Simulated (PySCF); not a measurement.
Ta: density-of-states run

The run: density-of-states run of Ta (Im-3m, 1 atom in the cell). Method and program: Kohn-Sham DFT of a periodic cell in Gaussian orbitals, PBE, DZVP-MOLOPT-SR/GTH-PBE, no spin polarisation (PySCF 2.14.0).

The structure derives from an entry of the Crystallography Open Database. Its volume is 0.92 times that of the source entry. It belongs to a series of runs on one base structure; here: volume = 0.92.

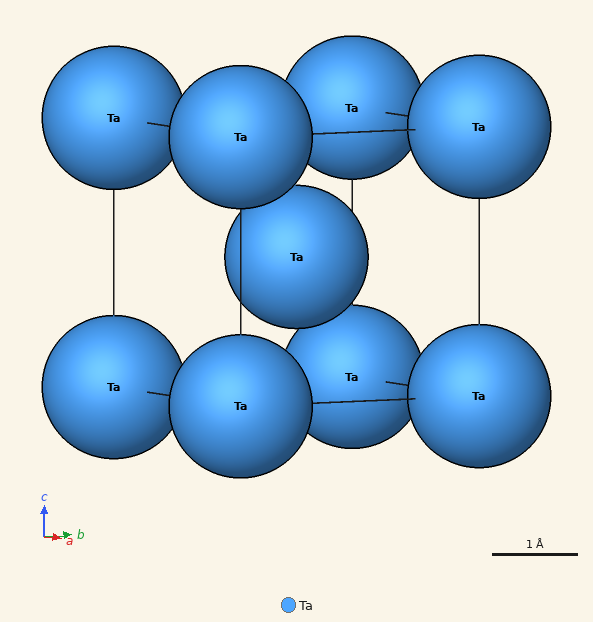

Figure 1. The structure (spheres-only view of the cell 2 times as large as that of the calculation, set on its symmetry axes, seen at an oblique angle).

Input file:
```python
import json
import numpy as np
from pyscf.pbc import gto, scf, dft, df
from pyscf.pbc.tools import pyscf_ase
from ase.io import read

atoms = read('POSCAR')
cell = pyscf_ase.cell_from_ase(atoms)
cell.basis = 'DZVP-MOLOPT-SR-GTH-q13'
cell.pseudo = 'GTH-PBE-q13'
cell.ke_cutoff = 88  # hartree
cell.exp_to_discard = 0.02
cell.precision = 1e-08
cell.max_memory = 5880  # MB
cell.verbose = 4
cell.build()

res = {}
kpts = cell.make_kpts([6, 6, 6])
mf = dft.KRKS(cell, kpts, xc='pbe')
mf = mf.multigrid_numint()
mf = mf.smearing(sigma=0.00183747, method='fermi')  # hartree
mf.conv_tol = 1e-07
mf.max_cycle = 60

atoms.calc = pyscf_ase.PySCF(method=mf)
print('ASE energy = %.8f eV' % atoms.get_potential_energy())
mf = atoms.calc.method_scan
res.update(converged=bool(mf.converged), e_tot=mf.e_tot, nelec=cell.nelectron, nao=cell.nao, mesh=list(map(int, cell.mesh)), a=cell.lattice_vectors().tolist(), coords=cell.atom_coords().tolist(),
           mo_energy=[np.real(x).tolist() for x in mf.mo_energy], mo_occ=[np.real(x).tolist() for x in mf.mo_occ])
res.update(e_free=mf.e_free, e_zero=mf.e_zero)
res.update(kpts=cell.get_scaled_kpts(kpts).tolist())
res['parts'] = {k: float(np.real(v)) for k, v in mf.scf_summary.items() if np.isscalar(v)}
json.dump(res, open('results.json', 'w'))
if not mf.converged:
    raise SystemExit('SCF not converged')

print('levels (eV)')
for i, kp in enumerate(res['kpts'][:40]):
    print('k %7.4f %7.4f %7.4f  ' % tuple(kp), ' '.join('%.3f' % (x * 27.211386) for x in res['mo_energy'][i][:12]))

# Mulliken populations
dm, s = np.asarray(mf.make_rdm1()), np.asarray(mf.get_ovlp())
sites = cell.aoslice_by_atom()[:, 2:]
tot = np.einsum('kij,kji->i', dm, s).real / len(kpts)
res['mulliken'] = [cell.atom_charge(i) - tot[a0:a1].sum() for i, (a0, a1) in enumerate(sites)]
print('Mulliken charges', np.round(res['mulliken'], 5))

# density of states, Gaussians of 0.15 eV
e = np.asarray(mf.mo_energy).real.reshape(1, -1) * 27.211386
ef = mf.get_fermi()
ef = np.max(ef) * 27.211386
x = np.arange(-15, 10.01, 0.1) + round(ef, 1)
dos = np.exp(-((x[:, None, None] - e) / 0.15) ** 2 / 2).sum(-1).T / (0.15 * np.sqrt(2 * np.pi) * len(kpts)) * 2
res.update(dos_e=x.tolist(), dos=dos.tolist())
for a, b in zip(x[::5], dos.T[::5]):
    print('%8.2f' % a, ' '.join('%9.4f' % y for y in b))
res['done'] = True
json.dump(res, open('results.json', 'w'))
```

File POSCAR:
```
Ta
1.0
   -1.6060164770      1.6060164770      1.6060164770
    1.6060164770     -1.6060164770      1.6060164770
    1.6060164770      1.6060164770     -1.6060164770
Ta
1
Direct
    0.0000000000      0.0000000000      0.0000000000
```

Machine: 4 threads of Intel Xeon @ 2.50GHz (Skylake/Cascade Lake), 189 GiB of memory available, shared host.

Launched with:
```bash
OMP_NUM_THREADS=4 python -u run.py > log
```

The program's output:
```
UserWarning: Electron number 13 and spin 0 are not consistent in cell

  warnings.warn('Electron number %d and spin %d are not consistent '
Discarded 0 diffused primitive functions, 0 contracted functions

PySCF version 2.14.0

[INPUT] verbose = 4
[INPUT] num. atoms = 1
[INPUT] num. electrons = 13
[INPUT] charge = 0
[INPUT] spin (= nelec alpha-beta = 2S) = 0
[INPUT] symmetry False subgroup None
[INPUT] Mole.unit = angstrom
[INPUT] Symbol           X                Y                Z      unit          X                Y                Z       unit  Magmom
[INPUT]  1 Ta     0.000000000000   0.000000000000   0.000000000000 AA    0.000000000000   0.000000000000   0.000000000000 Bohr   0.0

nuclear repulsion = -50.6626339755667
number of shells = 4
number of NR pGTOs = 96
number of NR cGTOs = 26
basis = DZVP-MOLOPT-SR-GTH-q13
ecp = {}
lattice vectors  a1 [-3.034931293, 3.034931293, 3.034931293]
                 a2 [3.034931293, -3.034931293, 3.034931293]
                 a3 [3.034931293, 3.034931293, -3.034931293]
dimension = 3
low_dim_ft_type = None
Cell volume = 111.817
exp_to_discard = 0.02
rcut = 31.84744199325403 (nimgs = [8 8 8])
precision = 1e-08
pseudo = GTH-PBE-q13
ke_cutoff = 88
    = [25 25 25] mesh (15625 PWs)
Create scanner for <class 'pyscf.pbc.scf.smearing.SmearingKRKS'>
Set new lattice vectors
[[-1.60601648  1.60601648  1.60601648]
 [ 1.60601648 -1.60601648  1.60601648]
 [ 1.60601648  1.60601648 -1.60601648]]
New geometry
   1 Ta     0.000000000000   0.000000000000   0.000000000000 AA    0.000000000000   0.000000000000   0.000000000000 Bohr
Discarded 0 diffused primitive functions, 0 contracted functions

******** <class 'pyscf.scf.hf.SmearingKRKS_Scanner'> ********
method = SmearingKRKS_Scanner
initial guess = minao
damping factor = 0
level_shift factor = 0
DIIS = <class 'pyscf.scf.diis.CDIIS'>
diis_start_cycle = 1
diis_space = 8
diis_damp = 0
SCF conv_tol = 1e-07
SCF conv_tol_grad = None
SCF max_cycles = 60
direct_scf = True
direct_scf_tol = 1e-13

******** PBC SCF flags ********
N kpts = 216
Exchange divergence treatment (exxdiv) = ewald
    madelung (= occupied orbital energy shift) = 0.0999262997545714
    Total energy shift due to Ewald probe charge = -1/2 * Nelec*madelung = -0.649520948405
Smearing method = fermi
DF object = <pyscf.pbc.df.fft.FFTDF object>
XC functionals = pbe
small_rho_cutoff = 0
Uniform grid, mesh = [25 25 25]
Set gradient conv threshold to 0.000316228
nelec by numeric integration = 13.000000000000782
init E= -58.9207221718195
    sigma = 0.00183747  Optimized mu = 0.770409995573  entropy = 0.402890291134
nelec by numeric integration = 12.999999999999988
    Total E(T) = -58.2058270211568  Free energy = -58.2065673199801  E0 = -58.2061971705685
cycle= 1 E= -58.2058270211568  delta_E= 0.715  |g|= 3.29  |ddm|=   72
    sigma = 0.00183747  Optimized mu = 0.73845598233  entropy = 0.21744882217
nelec by numeric integration = 12.999999999999984
    Total E(T) = -58.2193452019506  Free energy = -58.2197447576379  E0 = -58.2195449797943
cycle= 2 E= -58.2193452019506  delta_E= -0.0135  |g|= 1.88  |ddm|= 57.2
    sigma = 0.00183747  Optimized mu = 0.751243619993  entropy = 0.567166366641
nelec by numeric integration = 13.000000000000002
    Total E(T) = -58.2262158506295  Free energy = -58.2272580018132  E0 = -58.2267369262214
cycle= 3 E= -58.2262158506295  delta_E= -0.00687  |g|= 0.0258  |ddm|= 18.9
    sigma = 0.00183747  Optimized mu = 0.750858369162  entropy = 0.564936652967
nelec by numeric integration = 13.000000000000002
    Total E(T) = -58.2262212430684  Free energy = -58.2272592972202  E0 = -58.2267402701443
cycle= 4 E= -58.2262212430684  delta_E= -5.39e-06  |g|= 0.000169  |ddm|= 0.224
    sigma = 0.00183747  Optimized mu = 0.750856204344  entropy = 0.564884794442
nelec by numeric integration = 12.999999999999996
    Total E(T) = -58.2262213384416  Free energy = -58.2272592973048  E0 = -58.2267403178732
cycle= 5 E= -58.2262213384416  delta_E= -9.54e-08  |g|= 2.86e-05  |ddm|= 0.0031
    sigma = 0.00183747  Optimized mu = 0.750856608848  entropy = 0.564895323084
nelec by numeric integration = 12.999999999999993
    Total E(T) = -58.226221319097  Free energy = -58.2272592973064  E0 = -58.2267403082017
Extra cycle  E= -58.226221319097  delta_E= 1.93e-08  |g|= 2.04e-05  |ddm|= 0.000733
converged SCF energy = -58.226221319097
ASE energy = -1584.41618480 eV
levels (eV)
k  0.0000  0.0000  0.0000   -46.382 -12.460 -12.460 -12.460 12.209 21.189 21.189 21.189 24.846 24.846 37.294 37.294
k  0.0000  0.0000  0.1667   -46.340 -12.873 -12.586 -12.463 13.483 20.390 20.737 22.497 24.031 24.855 38.233 39.690
k  0.0000  0.0000  0.3333   -46.256 -13.639 -12.831 -12.470 15.507 19.147 20.489 24.590 25.322 26.040 36.455 36.515
k  0.0000  0.0000  0.5000   -46.213 -13.997 -12.949 -12.474 15.650 18.636 22.445 24.750 25.889 29.144 33.659 34.565
k  0.0000  0.0000  0.6667   -46.256 -13.639 -12.831 -12.470 15.507 19.147 20.489 24.590 25.322 26.040 36.455 36.515
k  0.0000  0.0000  0.8333   -46.340 -12.873 -12.586 -12.463 13.483 20.390 20.737 22.497 24.031 24.855 38.233 39.690
k -0.0000  0.1667  0.0000   -46.340 -12.873 -12.586 -12.463 13.483 20.390 20.737 22.497 24.031 24.855 38.233 39.690
k -0.0000  0.1667  0.1667   -46.277 -13.393 -12.753 -12.555 15.425 19.513 19.770 23.648 25.239 25.601 37.803 39.166
k  0.0000  0.1667  0.3333   -46.213 -13.809 -13.050 -12.591 16.595 18.864 20.475 24.436 25.948 29.433 33.328 36.387
k -0.0000  0.1667  0.5000   -46.213 -13.809 -13.050 -12.591 16.595 18.864 20.475 24.436 25.948 29.433 33.328 36.387
k  0.0000  0.1667  0.6667   -46.277 -13.393 -12.754 -12.555 15.425 19.513 19.770 23.648 25.239 25.601 37.803 39.166
k  0.0000  0.1667  0.8333   -46.340 -12.873 -12.586 -12.463 13.483 20.390 20.737 22.497 24.031 24.855 38.233 39.690
k -0.0000  0.3333  0.0000   -46.256 -13.639 -12.831 -12.470 15.507 19.147 20.489 24.590 25.322 26.040 36.455 36.515
k -0.0000  0.3333  0.1667   -46.213 -13.809 -13.050 -12.591 16.595 18.864 20.475 24.436 25.948 29.433 33.328 36.387
k -0.0000  0.3333  0.3333   -46.192 -13.531 -13.531 -12.657 17.704 19.344 19.344 25.445 25.445 30.348 33.722 33.722
k  0.0000  0.3333  0.5000   -46.213 -13.809 -13.050 -12.591 16.595 18.864 20.475 24.436 25.948 29.433 33.328 36.387
k  0.0000  0.3333  0.6667   -46.256 -13.639 -12.831 -12.470 15.507 19.147 20.489 24.590 25.322 26.040 36.455 36.515
k  0.0000  0.3333  0.8333   -46.277 -13.393 -12.754 -12.555 15.425 19.513 19.770 23.648 25.239 25.601 37.803 39.166
k  0.0000  0.5000  0.0000   -46.213 -13.997 -12.949 -12.474 15.650 18.636 22.445 24.750 25.889 29.144 33.659 34.565
k -0.0000  0.5000  0.1667   -46.213 -13.809 -13.050 -12.591 16.595 18.864 20.475 24.436 25.948 29.433 33.328 36.387
k  0.0000  0.5000  0.3333   -46.213 -13.809 -13.050 -12.591 16.595 18.864 20.475 24.436 25.948 29.433 33.328 36.387
k -0.0000  0.5000  0.5000   -46.213 -13.997 -12.949 -12.474 15.650 18.636 22.445 24.750 25.889 29.144 33.659 34.565
k  0.0000  0.5000  0.6667   -46.213 -13.809 -13.050 -12.591 16.595 18.864 20.475 24.436 25.948 29.433 33.328 36.387
k  0.0000  0.5000  0.8333   -46.213 -13.809 -13.050 -12.591 16.595 18.864 20.475 24.436 25.948 29.433 33.328 36.387
k -0.0000  0.6667  0.0000   -46.256 -13.639 -12.831 -12.470 15.507 19.147 20.489 24.590 25.322 26.040 36.455 36.515
k  0.0000  0.6667  0.1667   -46.277 -13.393 -12.754 -12.555 15.425 19.513 19.770 23.648 25.239 25.601 37.803 39.166
k -0.0000  0.6667  0.3333   -46.256 -13.639 -12.831 -12.470 15.507 19.147 20.489 24.590 25.322 26.040 36.455 36.515
k -0.0000  0.6667  0.5000   -46.213 -13.809 -13.050 -12.591 16.595 18.864 20.475 24.436 25.948 29.433 33.328 36.387
k -0.0000  0.6667  0.6667   -46.192 -13.531 -13.531 -12.657 17.704 19.344 19.344 25.445 25.445 30.348 33.722 33.722
k  0.0000  0.6667  0.8333   -46.213 -13.809 -13.050 -12.591 16.595 18.864 20.475 24.436 25.948 29.433 33.328 36.387
k  0.0000  0.8333 -0.0000   -46.340 -12.873 -12.586 -12.463 13.483 20.390 20.737 22.497 24.031 24.855 38.233 39.690
k  0.0000  0.8333  0.1667   -46.340 -12.873 -12.586 -12.463 13.483 20.390 20.737 22.497 24.031 24.855 38.233 39.690
k  0.0000  0.8333  0.3333   -46.277 -13.393 -12.754 -12.555 15.425 19.513 19.770 23.648 25.239 25.601 37.803 39.166
k  0.0000  0.8333  0.5000   -46.213 -13.809 -13.050 -12.591 16.595 18.864 20.475 24.436 25.948 29.433 33.328 36.387
k  0.0000  0.8333  0.6667   -46.213 -13.809 -13.050 -12.591 16.595 18.864 20.475 24.436 25.948 29.433 33.328 36.387
k  0.0000  0.8333  0.8333   -46.277 -13.393 -12.753 -12.555 15.425 19.513 19.770 23.648 25.239 25.601 37.803 39.166
k  0.1667  0.0000 -0.0000   -46.340 -12.873 -12.586 -12.463 13.483 20.390 20.737 22.497 24.031 24.855 38.233 39.690
k  0.1667  0.0000  0.1667   -46.277 -13.393 -12.753 -12.555 15.425 19.513 19.770 23.648 25.239 25.601 37.803 39.166
k  0.1667  0.0000  0.3333   -46.213 -13.809 -13.050 -12.591 16.595 18.864 20.475 24.436 25.948 29.433 33.328 36.387
k  0.1667  0.0000  0.5000   -46.213 -13.809 -13.050 -12.591 16.595 18.864 20.475 24.436 25.948 29.433 33.328 36.387
Mulliken charges [-0.]
    5.50    0.0000
    6.00    0.0000
    6.50    0.0000
    7.00    0.0000
    7.50    0.0000
    8.00    0.0000
    8.50    0.0000
    9.00    0.0000
    9.50    0.0000
   10.00    0.0000
   10.50    0.0000
   11.00    0.0000
   11.50    0.0000
   12.00    0.0093
   12.50    0.0037
   13.00    0.0016
   13.50    0.2937
   14.00    0.0008
   14.50    0.0813
   15.00    0.0237
   15.50    0.9064
   16.00    0.0549
   16.50    1.6632
   17.00    0.4040
   17.50    0.4703
   18.00    1.4330
   18.50    0.4660
   19.00    1.2616
   19.50    1.1621
   20.00    1.1484
   20.50    2.3587
   21.00    0.3231
   21.50    0.1150
   22.00    0.0070
   22.50    1.1674
   23.00    0.1466
   23.50    0.6326
   24.00    1.0212
   24.50    1.3867
   25.00    0.4622
   25.50    2.2341
   26.00    2.5943
   26.50    0.2087
   27.00    0.0000
   27.50    0.0001
   28.00    0.1313
   28.50    0.3050
   29.00    0.2898
   29.50    1.1097
   30.00    0.6032
   30.50    0.3493
```

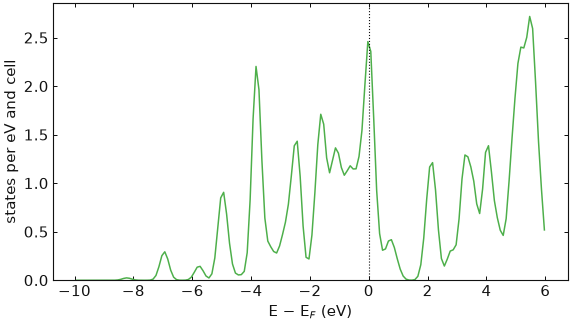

Figure 2. Density of states from the levels on the mesh of the run, whose fine structure reflects that mesh, with energies from the Fermi level of the run. At the top of the window the curve may fall because the computed bands end.

Summary:

- outcome: converged
- space group (tolerance 0.01 Å): Im-3m (229)
- electrons treated: 13
- free energy: −1584.4444 eV
- total energy: −1584.4162 eV
- Fermi energy of the self-consistent step: 20.432 eV
- gap on the k-point mesh: none (metallic)
- wall time: 4.9 min (CPU time 9 min)
- peak memory: 1.5 GiB

Spin–orbit coupling is left out, which matters for Ta.
